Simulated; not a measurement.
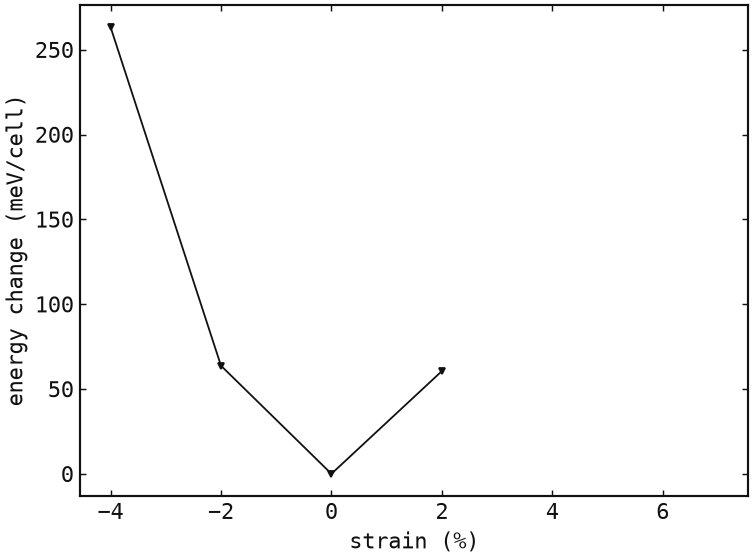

The figure shows the energy change against strain for ZrBrN (a slab or sheet, periodic in two directions).

Starting cell:
```xyz
6
Lattice="3.6017 0.0000 0.0000 0.0000 4.1057 0.0000 0.0000 0.0000 37.8754" Properties=species:S:1:pos:R:3 pbc="T T T"
Br    0.0000    0.0000   15.9584
Zr    1.8009    0.0000   18.0522
N     1.8009    2.0528   18.6540
N     0.0000    0.0000   19.2214
Zr    0.0000    2.0528   19.8232
Br    1.8009    2.0528   21.9170
```

Method: a free-standing sheet under strain in its plane, atoms relaxed at each strain, energy counts from the given unstrained cell, the sheet is isolated along c, plane waves with PAW datasets, Γ-centred k mesh. Level: PBE with D3(BJ), no spin polarisation.

- wave cutoff: 420 eV
- k mesh: 8×8×1
- occupations: Gaussian
- smearing width: 0.02 eV
- boundary: isolated
- strain kind: biaxial

The points at strain 4 % and 7 % are left out of the plot. What values does the calculation give there?

```tsv
strain (%)	energy change (meV/cell)
4	234
7	686
```

Note: xc potential rough in thin density.

Wall times with 6 atoms in the input: PBE+D3(BJ) cell relaxation, 75 s; PBE+D3(BJ) relaxation (5 runs), 66 to 90 s each. They ran on 2 threads (processor not recorded). This isn't a like-for-like benchmark. The program was a development build.
